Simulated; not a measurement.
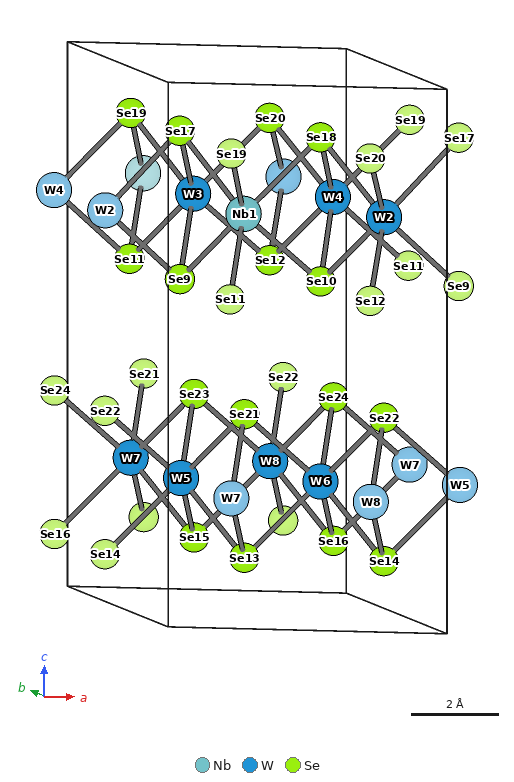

**Figure 1.** The starting structure (ball-and-stick view of the cell of the calculation, seen slightly off an axis; neighbours outside the cell are drawn fainter; atoms are numbered from 1 in the order of the input). An atom can appear more than once, as a periodic image. Near neighbours in the periodic cell (some may lie outside the picture): Nb has 6 Se at 2.55 to 2.60 Å; W has 6 Se at 2.52 to 2.57 Å; Se has 1 Nb at 2.55 to 2.60 Å and 2 W at 2.52 to 2.57 Å; Se has 3 W at 2.53 to 2.54 Å.

Geometry relaxation, with input and output: NbW7Se16 (charge +1) (part 1 of 4)

- system: NbW7Se16 (defect cell, 24 atoms in the cell, total charge +1)
- method: DFT PBE+D3(BJ), scalar-relativistic, plane waves, PAW, no spin polarisation

The structure derives from a Materials Project entry. It belongs to a series of runs on one base structure; here: Nb on a W site (d), charge +1, atoms relaxed at the host's cell. Figures and captions count atoms from 1; the log counts them from 0 in places.

Output
```
Engine: dft, aarch64-unknown-linux-gnu
Pseudopotentials: kind: paw
Pseudopotential: Nb, paw, valence charge 13, recommended cutoff 420 eV (normal), Nb.paw
Pseudopotential: W, paw, valence charge 14, recommended cutoff 420 eV (normal), W.paw
Pseudopotential: Se, paw, valence charge 16, recommended cutoff 420 eV (normal), Se.paw
Functional definition: PBE
  parameter kappa = 0.804
  parameter beta = 0.06672455060314922
  exchange = pbe_x(kappa = kappa, mu = beta*pi^2/3)
  correlation = pbe_c(beta = beta)
Crystal: 24 atoms, lattice volume = 476.487 Å³
Basis set: ecut = 420 eV, 9211 PW (Γ), exchange–correlation on 90×90×180 points (8 copies of the dense FFT grid, shifted against one another)
Bands: 220, of which v1, the nominal top of the filled ones, is band 183 counted from 1 (182 counted from 0)
Symmetry: 1 space group operations
Space group: P1 (ITA 1), of the structure as read, at distance tolerance 7.8e-5 Å
k-points: 9 of 18 (time reversal used)
Non-local potential: Nb, projectors of the file, l = 0: 3, l = 1: 2, l = 2: 2, l = 3: 1
Non-local potential: W, projectors of the file, l = 0: 3, l = 1: 2, l = 2: 2, l = 3: 1
Non-local potential: Se, projectors of the file, l = 0: 2, l = 1: 2, l = 2: 3, l = 3: 1
PAW form: soft (Blöchl's): semilocal exchange-correlation on the pseudo side does not see the compensation charge
PAW one-centre angular grid: Nb, 590 points (default); XC on 64 Gauss nodes
PAW one-centre angular grid: W, 590 points (default); XC on 64 Gauss nodes
PAW one-centre angular grid: Se, 590 points (default); XC on 64 Gauss nodes
Initial density: superposition of atomic densities (neutral atoms scaled as one to the charged cell's electrons: chi_scale 0, normalization atom), corrected by the library's trained network
Initial wavefunctions: pseudopotential atomic-orbital guess
Functional: x = pbe(κ = 0.804, μ = 0.2195149727645171), c = pbe(β = 0.06672455060314922)
SCF iter   1: F=—  HF=-164789.202210 eV  |F-HF|=—  |Δ(HF+E_count)|=         —  Δρ=9.19e-3  dr2=3.55e-1  ethr=1.77e-3  ⟨swp⟩=6.0  Hψ=6996  notcnv=0  defer=117
preconditioner: auto → LDOS  [insulator: Δε(μ)=0.028 eV  Ē_g=8.624 eV  σ=0.010 eV  W_gap=0.71  n_scr=136 (ndim 8)  ℏωp=20.3 eV  f_vac=0.031  D(μ)=39.91/eV (n_scr^D=464)  ε∞_Penn≈6.5  β→1.0]
SCF iter   2: F=—  HF=-164789.120329 eV  |F-HF|=—  |Δ(HF+E_count)|=   8.19e-2  Δρ=5.14e-3  dr2=7.82e-1  ethr=9.70e-5  ⟨swp⟩=2.3  Hψ=3918  notcnv=0  defer=283
SCF iter   3: F=—  HF=-164789.090162 eV  |F-HF|=—  |Δ(HF+E_count)|=   3.02e-2  Δρ=1.86e-3  dr2=5.07e-2  ethr=9.70e-5  ⟨swp⟩=2.9  Hψ=3176  notcnv=0  defer=283
SCF iter   4: F=—  HF=-164789.088518 eV  |F-HF|=—  |Δ(HF+E_count)|=   1.64e-3  Δρ=2.19e-3  dr2=1.21e-1  ethr=1.38e-5  ⟨swp⟩=2.2  Hψ=2201  notcnv=0  defer=283  recentre
SCF iter   5: F=—  HF=-164789.087130 eV  |F-HF|=—  |Δ(HF+E_count)|=   1.39e-3  Δρ=1.23e-3  dr2=2.14e-2  ethr=1.38e-5  ⟨swp⟩=2.0  Hψ=1864  notcnv=0  defer=283
SCF iter   6: F=—  HF=-164789.085607 eV  |F-HF|=—  |Δ(HF+E_count)|=   1.52e-3  Δρ=1.06e-3  dr2=2.07e-2  ethr=5.84e-6  ⟨swp⟩=2.0  Hψ=1843  notcnv=0  defer=283
SCF iter   7: F=—  HF=-164789.084813 eV  |F-HF|=—  |Δ(HF+E_count)|=   7.94e-4  Δρ=7.62e-4  dr2=2.25e-2  ethr=5.65e-6  ⟨swp⟩=2.0  Hψ=1942  notcnv=0  defer=283
SCF iter   8: F=—  HF=-164789.084568 eV  |F-HF|=—  |Δ(HF+E_count)|=   2.45e-4  Δρ=3.36e-4  dr2=1.81e-3  ethr=5.65e-6  ⟨swp⟩=1.0  Hψ=1697  notcnv=0  defer=283
SCF iter   9: F=—  HF=-164789.084389 eV  |F-HF|=—  |Δ(HF+E_count)|=   1.79e-4  Δρ=2.43e-4  dr2=8.45e-4  ethr=4.95e-7  ⟨swp⟩=1.0  Hψ=1980  notcnv=0  defer=283
SCF iter  10: F=—  HF=-164789.084349 eV  |F-HF|=—  |Δ(HF+E_count)|=   4.00e-5  Δρ=1.93e-4  dr2=4.56e-4  ethr=2.31e-7  ⟨swp⟩=2.0  Hψ=1825  notcnv=0  defer=283
SCF iter  11: F=—  HF=-164789.084315 eV  |F-HF|=—  |Δ(HF+E_count)|=   3.36e-5  Δρ=1.18e-4  dr2=2.03e-4  ethr=1.25e-7  ⟨swp⟩=2.0  Hψ=1864  notcnv=0  defer=283
SCF iter  12: F=—  HF=-164789.084306 eV  |F-HF|=—  |Δ(HF+E_count)|=   8.91e-6  Δρ=7.94e-5  dr2=9.80e-5  ethr=5.55e-8  ⟨swp⟩=2.0  Hψ=2025  notcnv=0  defer=283
SCF iter  13: F=—  HF=-164789.084302 eV  |F-HF|=—  |Δ(HF+E_count)|=   4.02e-6  Δρ=4.87e-5  dr2=3.57e-5  ethr=2.68e-8  ⟨swp⟩=2.0  Hψ=1833  notcnv=0  defer=283
SCF iter  14: F=—  HF=-164789.084300 eV  |F-HF|=—  |Δ(HF+E_count)|=   2.04e-6  Δρ=3.54e-5  dr2=1.74e-5  ethr=9.75e-9  ⟨swp⟩=2.0  Hψ=1933  notcnv=0  defer=283
SCF iter  15: F=-164789.084291 eV  HF=-164789.084299 eV  |F-HF|=7.69e-6  |Δ(HF+E_count)|=   1.38e-6  Δρ=2.61e-5  dr2=8.95e-6  ethr=4.27e-9  ⟨swp⟩=15.0  Hψ=18482  notcnv=0
SCF 1 converged in 15 iterations: F = -164789.084291 eV  dr2 = 8.95e-6
  greatest PAW one-centre occupation: 1.000 electrons in one spin orbital (limit 2), on the Se atom at site 11 (counted from 0), in its partial waves of l = 2
relax step   1: F+E_penalty+E_count = -164789.08429120 eV  Δ(F+E_penalty+E_count) = +0.000e0 eV  max|allowed force component| = 6.725e-1 eV/Å  Δτ_max = 0.0000 Å  (15 SCF iters, dr2 threshold 1.56e-5 eV, accepted)
Initial density: handed on by an earlier stage of this run
Initial wavefunctions: those handed on with the density
iter 1 solved again at ethr=3.28e-4 eV; its pass at ethr=3.10e-3 eV (dr2=1.20e0 eV) is discarded
SCF iter   1: F=—  HF=-164789.115094 eV  |F-HF|=—  |Δ(HF+E_count)|=         —  Δρ=6.16e-3  dr2=1.19e0  ethr=3.28e-4  ⟨swp⟩=1.0  Hψ=5447  notcnv=0  defer=278
preconditioner: auto → LDOS  [insulator: Δε(μ)=0.022 eV  Ē_g=8.670 eV  σ=0.010 eV  W_gap=0.88  n_scr=136 (ndim 8)  ℏωp=20.3 eV  f_vac=0.034  D(μ)=9.42/eV (n_scr^D=48)  ε∞_Penn≈6.5  β→1.0]
SCF iter   2: F=—  HF=-164789.133415 eV  |F-HF|=—  |Δ(HF+E_count)|=   1.83e-2  Δρ=4.82e-3  dr2=4.41e-1  ethr=3.24e-4  ⟨swp⟩=3.8  Hψ=3018  notcnv=0  defer=278
SCF iter   3: F=—  HF=-164789.075031 eV  |F-HF|=—  |Δ(HF+E_count)|=   5.84e-2  Δρ=1.35e-3  dr2=8.23e-2  ethr=1.21e-4  ⟨swp⟩=2.9  Hψ=2488  notcnv=0  defer=278
SCF iter   4: F=—  HF=-164789.071367 eV  |F-HF|=—  |Δ(HF+E_count)|=   3.66e-3  Δρ=1.00e-3  dr2=5.42e-2  ethr=2.25e-5  ⟨swp⟩=2.7  Hψ=1890  notcnv=0  defer=280
SCF iter   5: F=—  HF=-164789.068670 eV  |F-HF|=—  |Δ(HF+E_count)|=   2.70e-3  Δρ=8.22e-4  dr2=3.79e-2  ethr=1.48e-5  ⟨swp⟩=2.9  Hψ=1772  notcnv=0  defer=280
SCF iter   6: F=—  HF=-164789.067607 eV  |F-HF|=—  |Δ(HF+E_count)|=   1.06e-3  Δρ=1.45e-3  dr2=1.05e-1  ethr=1.04e-5  ⟨swp⟩=3.2  Hψ=1866  notcnv=0  defer=280  recentre
SCF iter   7: F=—  HF=-164789.068248 eV  |F-HF|=—  |Δ(HF+E_count)|=   6.41e-4  Δρ=7.53e-4  dr2=3.49e-2  ethr=1.04e-5  ⟨swp⟩=2.9  Hψ=1777  notcnv=0  defer=280
SCF iter   8: F=—  HF=-164789.066857 eV  |F-HF|=—  |Δ(HF+E_count)|=   1.39e-3  Δρ=5.84e-4  dr2=1.98e-2  ethr=9.54e-6  ⟨swp⟩=1.0  Hψ=1700  notcnv=0  defer=280
SCF iter   9: F=—  HF=-164789.066966 eV  |F-HF|=—  |Δ(HF+E_count)|=   1.08e-4  Δρ=1.22e-3  dr2=8.75e-2  ethr=5.40e-6  ⟨swp⟩=1.9  Hψ=2019  notcnv=0  defer=280
SCF iter  10: F=—  HF=-164789.066832 eV  |F-HF|=—  |Δ(HF+E_count)|=   1.33e-4  Δρ=6.34e-4  dr2=2.41e-2  ethr=5.40e-6  ⟨swp⟩=2.8  Hψ=1755  notcnv=0  defer=280
SCF iter  11: F=—  HF=-164789.066500 eV  |F-HF|=—  |Δ(HF+E_count)|=   3.32e-4  Δρ=5.10e-4  dr2=1.56e-2  ethr=5.40e-6  ⟨swp⟩=1.0  Hψ=1700  notcnv=0  defer=280
SCF iter  12: F=—  HF=-164789.066231 eV  |F-HF|=—  |Δ(HF+E_count)|=   2.70e-4  Δρ=1.75e-4  dr2=1.63e-3  ethr=4.25e-6  ⟨swp⟩=1.0  Hψ=1700  notcnv=0  defer=280
SCF iter  13: F=—  HF=-164789.066209 eV  |F-HF|=—  |Δ(HF+E_count)|=   2.13e-5  Δρ=6.64e-5  dr2=7.88e-5  ethr=4.45e-7  ⟨swp⟩=1.0  Hψ=1916  notcnv=0  defer=280
SCF iter  14: F=—  HF=-164789.066213 eV  |F-HF|=—  |Δ(HF+E_count)|=   3.53e-6  Δρ=1.10e-4  dr2=5.93e-4  ethr=2.15e-8  ⟨swp⟩=1.8  Hψ=1744  notcnv=0  defer=280
SCF iter  15: F=—  HF=-164789.066206 eV  |F-HF|=—  |Δ(HF+E_count)|=   7.09e-6  Δρ=3.54e-5  dr2=5.55e-5  ethr=2.15e-8  ⟨swp⟩=2.0  Hψ=1717  notcnv=0  defer=280
SCF iter  16: F=—  HF=-164789.066207 eV  |F-HF|=—  |Δ(HF+E_count)|=   8.52e-7  Δρ=5.51e-5  dr2=1.83e-4  ethr=7.72e-9  ⟨swp⟩=15.6  Hψ=18991  notcnv=0  recentre
SCF iter  17: F=-164789.066192 eV  HF=-164789.066204 eV  |F-HF|=1.18e-5  |Δ(HF+E_count)|=   2.22e-6  Δρ=1.89e-5  dr2=1.23e-5  ethr=7.72e-9  ⟨swp⟩=8.1  Hψ=13007  notcnv=0
SCF 2 converged in 17 iterations: F = -164789.066192 eV  dr2 = 1.23e-5
  greatest PAW one-centre occupation: 1.000 electrons in one spin orbital (limit 2), on the Se atom at site 16 (counted from 0), in its partial waves of l = 2
relax step   2: F+E_penalty+E_count = -164789.06619248 eV  Δ(F+E_penalty+E_count) = +1.810e-2 eV  max|allowed force component| = 9.191e-1 eV/Å  Δτ_max = 0.0910 Å  (17 SCF iters, dr2 threshold 2.83e-5 eV, rejected (line search))
[... from here on the SCF iterations and repeated set-up lines of each step are left out, up to the last step ...]
SCF 3 converged in 17 iterations: F = -164789.130052 eV  dr2 = 5.49e-8
relax step   3: F+E_penalty+E_count = -164789.13005241 eV  Δ(F+E_penalty+E_count) = -4.576e-2 eV  max|allowed force component| = 1.452e-1 eV/Å  Δτ_max = 0.0433 Å  (17 SCF iters, accepted)
SCF 4 converged in 13 iterations: F = -164789.131709 eV  dr2 = 2.08e-7
relax step   4: F+E_penalty+E_count = -164789.13170922 eV  Δ(F+E_penalty+E_count) = -1.657e-3 eV  max|allowed force component| = 1.570e-1 eV/Å  Δτ_max = 0.0151 Å  (13 SCF iters, dr2 threshold 1.32e-6 eV, accepted)
SCF 5 converged in 12 iterations: F = -164789.136327 eV  dr2 = 8.89e-7
relax step   5: F+E_penalty+E_count = -164789.13632739 eV  Δ(F+E_penalty+E_count) = -4.618e-3 eV  max|allowed force component| = 1.067e-1 eV/Å  Δτ_max = 0.0300 Å  (12 SCF iters, dr2 threshold 1.54e-6 eV, accepted)
SCF 6 converged in 8 iterations: F = -164789.133521 eV  dr2 = 1.21e-6
relax step   6: F+E_penalty+E_count = -164789.13352129 eV  Δ(F+E_penalty+E_count) = +2.806e-3 eV  max|allowed force component| = 8.563e-2 eV/Å  Δτ_max = 0.0449 Å  (8 SCF iters, dr2 threshold 5.26e-6 eV, rejected (line search))
SCF 7 converged in 13 iterations: F = -164789.140647 eV  dr2 = 6.39e-8
relax step   7: F+E_penalty+E_count = -164789.14064701 eV  Δ(F+E_penalty+E_count) = -4.320e-3 eV  max|allowed force component| = 8.926e-2 eV/Å  Δτ_max = 0.0224 Å  (13 SCF iters, accepted)
SCF 8 converged in 8 iterations: F = -164789.142331 eV  dr2 = 2.32e-6
relax step   8: F+E_penalty+E_count = -164789.14233062 eV  Δ(F+E_penalty+E_count) = -1.684e-3 eV  max|allowed force component| = 7.437e-2 eV/Å  Δτ_max = 0.0097 Å  (8 SCF iters, dr2 threshold 3.68e-6 eV, accepted)
SCF 9 converged in 9 iterations: F = -164789.143903 eV  dr2 = 1.16e-6
relax step   9: F+E_penalty+E_count = -164789.14390327 eV  Δ(F+E_penalty+E_count) = -1.573e-3 eV  max|allowed force component| = 6.454e-2 eV/Å  Δτ_max = 0.0120 Å  (9 SCF iters, dr2 threshold 3.84e-6 eV, accepted)
SCF 10 converged in 10 iterations: F = -164789.145206 eV  dr2 = 2.35e-6
relax step  10: F+E_penalty+E_count = -164789.14520596 eV  Δ(F+E_penalty+E_count) = -1.303e-3 eV  max|allowed force component| = 4.394e-2 eV/Å  Δτ_max = 0.0142 Å  (10 SCF iters, dr2 threshold 2.89e-6 eV, accepted)
SCF 11 converged in 15 iterations: F = -164789.145172 eV  dr2 = 3.69e-7
relax step  11: F+E_penalty+E_count = -164789.14517187 eV  Δ(F+E_penalty+E_count) = +3.409e-5 eV  max|allowed force component| = 9.413e-2 eV/Å  Δτ_max = 0.0314 Å  (15 SCF iters, dr2 threshold 8.95e-7 eV, rejected (line search))
SCF 12 converged in 15 iterations: F = -164789.145208 eV  dr2 = 8.11e-8
relax step  12: F+E_penalty+E_count = -164789.14520765 eV  Δ(F+E_penalty+E_count) = -1.686e-6 eV  max|allowed force component| = 4.411e-2 eV/Å  Δτ_max = 0.0000 Å  (15 SCF iters, accepted)
SCF 13 converged in 15 iterations: F = -164789.145173 eV  dr2 = 3.38e-7
relax step  13: F+E_penalty+E_count = -164789.14517349 eV  Δ(F+E_penalty+E_count) = +3.415e-5 eV  max|allowed force component| = 9.409e-2 eV/Å  Δτ_max = 0.0314 Å  (15 SCF iters, dr2 threshold 9.02e-7 eV, rejected (line search))
SCF 14 converged in 13 iterations: F = -164789.145958 eV  dr2 = 6.24e-8
relax step  14: F+E_penalty+E_count = -164789.14595768 eV  Δ(F+E_penalty+E_count) = -7.500e-4 eV  max|allowed force component| = 3.556e-2 eV/Å  Δτ_max = 0.0151 Å  (13 SCF iters, accepted)
SCF 15 converged in 8 iterations: F = -164789.146086 eV  dr2 = 5.58e-7
relax step  15: F+E_penalty+E_count = -164789.14608640 eV  Δ(F+E_penalty+E_count) = -1.287e-4 eV  max|allowed force component| = 1.747e-2 eV/Å  Δτ_max = 0.0046 Å  (8 SCF iters, dr2 threshold 8.21e-7 eV, accepted)
iter 1 solved again at ethr=1.48e-10 eV; its pass at ethr=3.10e-3 eV (dr2=5.43e-7 eV) is discarded
SCF iter   1: F=—  HF=-164789.146018 eV  |F-HF|=—  |Δ(HF+E_count)|=         —  Δρ=6.28e-6  dr2=5.44e-7  ethr=1.48e-10  ⟨swp⟩=1.0  Hψ=4626  notcnv=0
preconditioner: auto → LDOS  [insulator: Δε(μ)=0.010 eV  Ē_g=8.639 eV  σ=0.010 eV  W_gap=0.50  n_scr=136 (ndim 8)  ℏωp=20.3 eV  f_vac=0.032  D(μ)=63.84/eV (n_scr^D=968)  ε∞_Penn≈6.5  β→1.0]
SCF iter   2: F=—  HF=-164789.146087 eV  |F-HF|=—  |Δ(HF+E_count)|=   6.90e-5  Δρ=5.07e-6  dr2=3.60e-7  ethr=1.48e-10  ⟨swp⟩=2.1  Hψ=2746  notcnv=0
SCF iter   3: F=—  HF=-164789.146087 eV  |F-HF|=—  |Δ(HF+E_count)|=   7.42e-9  Δρ=4.50e-6  dr2=3.00e-7  ethr=9.84e-11  ⟨swp⟩=2.0  Hψ=2822  notcnv=0
SCF iter   4: F=-164789.146087 eV  HF=-164789.146087 eV  |F-HF|=8.61e-8  |Δ(HF+E_count)|=   3.22e-8  Δρ=2.47e-6  dr2=9.66e-8  ethr=2.73e-11  ⟨swp⟩=7.0  Hψ=11958  notcnv=0
SCF 16 converged in 4 iterations: F = -164789.146087 eV  dr2 = 9.66e-8
relax step  16: F+E_penalty+E_count = -164789.14608674 eV  Δ(F+E_penalty+E_count) = -3.482e-7 eV  max|allowed force component| = 1.750e-2 eV/Å  Δτ_max = 0.0000 Å  (4 SCF iters, accepted)
```

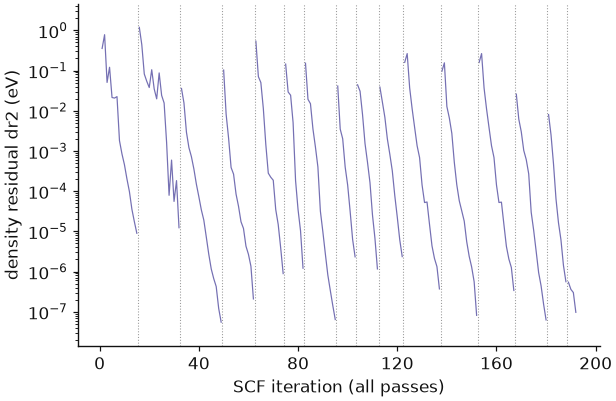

**Figure 2.** Convergence of the self-consistent field: density residual dr2 against the SCF iteration. The dotted lines part the SCF passes of the relaxation: geometry steps, rejected trials and re-solves on a re-selected basis. The 16 passes take 4 to 17 iterations each, 192 in all.

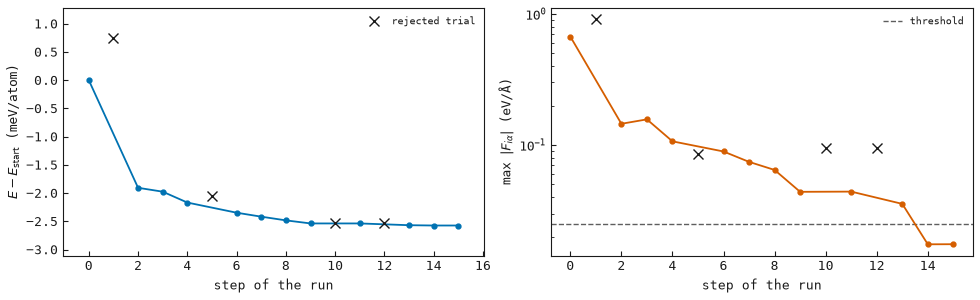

**Figure 3.** Progress of the relaxation, step by step (the first geometry is step 0 here and step 1 in the log).

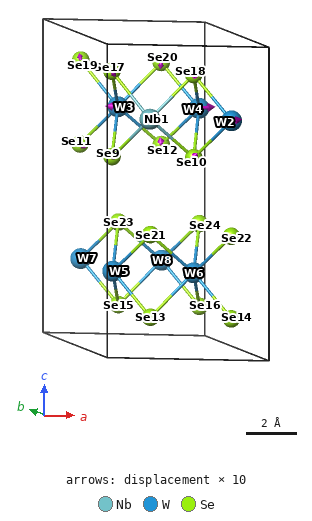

**Figure 4.** The starting structure with the displacements as pink arrows, magnified 10 times (ball-and-stick view of the cell of the calculation, seen slightly off an axis). After 15 geometry steps the energy has fallen by 2.6 meV per atom. Largest force component: 0.67 eV/Å at the start, 0.018 eV/Å at the end. The line search rejected the trial steps at points 1, 5, 10, 12 (counted from 0) and went back. The atom that moves furthest is W4 (0.069 Å). By element the largest moves are W 0.069 Å, Nb 0.037 Å, Se 0.035 Å. The cell stays as it was. Among the contacts that change: W2–Se17 2.561 → 2.519 Å, Nb1–Se17 2.601 → 2.565 Å, W4–Se19 2.555 → 2.519 Å, W3–Se11 2.569 → 2.536 Å. Among the angles that change: W3–Se12–W4 80.8° → 83.8°, Se9–W3–Se19 136.7° → 139.3°, W3–Se19–W4 80.0° → 77.4°. (Atoms are counted from 1 in the order of the input.)

```
SCF converged after 4 iterations
Free energy (F): -164789.146087 eV
Harris-Foulkes:  -164789.146087 eV  (|F-HF|=8.61e-8)
Internal energy: -164789.142894 eV  (E = F + TS)
E sigma→0 (E₀):  -164789.144491 eV
Entropy (-TS):   -0.003192 eV (-0.133 meV/atom)
Fermi energy:    12.779530 eV
--- Per-component energies (eV) ---
  E_band       = -6557.491590
  E_kinetic    = 5445.569346
  E_local      = -44106.291508  (includes V_loc(G=0)·N_el)
  E_nonlocal   = -9400.453526
  E_hartree    = 21224.240232
  E_xc         = -3711.632148
  E_vxc        = -3456.680969  (∫ρ·V_xc dr)
  E_paw        = -93595.903582  (= ΣΔE_a)
  E_vpaw       = 2511.891917  (= ΣTr[D̂ρ^β])
  E_aug_tail   = -0.009951  (compensation charges beyond the density's cutoff)
  E_ewald      = -40633.158352
  E_disp       = -11.503406  (pairwise vdW)
  E_smearing   = -0.003192  (= −TS)
  E_closure    = 0.000000  (closes the sum)
  E_deformation_potential = 19.277549  (in the stress; not in F)
  Σ components = -164789.146087   (vs F -164789.146087, Δ=0.00e0)
--- Forces (eV/Å), atoms counted from 1 ---
  atom   1  Nb     0.00062739    -0.01039917     0.00034317
  atom   2  W     -0.00109086     0.01698125     0.00114635
  atom   3  W     -0.00515922    -0.00501962     0.00029395
  atom   4  W     -0.00156590     0.01750681    -0.00334050
  atom   5  W     -0.00034014    -0.00083445    -0.00000313
  atom   6  W      0.00161217     0.00058273    -0.00025533
  atom   7  W     -0.00020349    -0.00089287    -0.00027851
  atom   8  W      0.00003152     0.00113134    -0.00002874
  atom   9  Se     0.00440107     0.00233145     0.00202249
  atom  10  Se    -0.00187025    -0.00114352     0.00567235
  atom  11  Se    -0.00276659    -0.00089761    -0.00181736
  atom  12  Se     0.00096346    -0.00929559    -0.00257801
  atom  13  Se     0.00032529     0.00054565     0.00006503
  atom  14  Se    -0.00070671     0.00047973    -0.00033397
  atom  15  Se    -0.00004911     0.00035214     0.00011879
  atom  16  Se    -0.00040546    -0.00123793    -0.00001352
  atom  17  Se     0.00763020     0.00012956     0.00056924
  atom  18  Se     0.00071347    -0.00131155    -0.00599182
  atom  19  Se     0.00025559    -0.00112697     0.00030920
  atom  20  Se    -0.00177615    -0.00773129     0.00275974
  atom  21  Se     0.00019607     0.00080966     0.00022562
  atom  22  Se    -0.00034036     0.00032496     0.00050003
  atom  23  Se     0.00007332     0.00025312    -0.00003403
  atom  24  Se    -0.00056238    -0.00147247     0.00055981
  max |Σ_I F_I| component: 8.92e-5 eV/Å
--- Charged-cell corrections in eV (Makov–Payne, q = +1.000 e, ε = [15.759, 15.759, 8.222]) ---
  F (periodic)     = -164789.146087  (uncorrected; the corrections below are reported, never added to it)
  E_corr1          = +0.091419  (monopole, q²α_M/2ε̄L, of the cell on which ε is isotropic)
  F Makov-Payne    = -164789.054668  (F + E_corr1; no measured alignment; for a localised charge, not one spread in a band: unchecked)
  no potential alignment in this run, which stands beside a crystal: run the host's input off dft write-host-input, and read the two finished runs by dft place-levels (neither reads a slab, a wire or a sheet, whose cell leaves a vacuum)
--- Band table (eV; the first three rows and the last of 9) ---
```

Time and hardware: the PBE+D3(BJ) relaxation behind this (24 atoms in its input) took 14 min (wall time) on 4 threads of Arm Neoverse V2, with a peak memory of 2.5 GiB. Command: `dft run input.yaml --threads 4 --pin off --max-ram 10240MiB --backend cpu --events-out ev --progress --plain --runs-dir out`. The machine was shared, and the program was a development build.
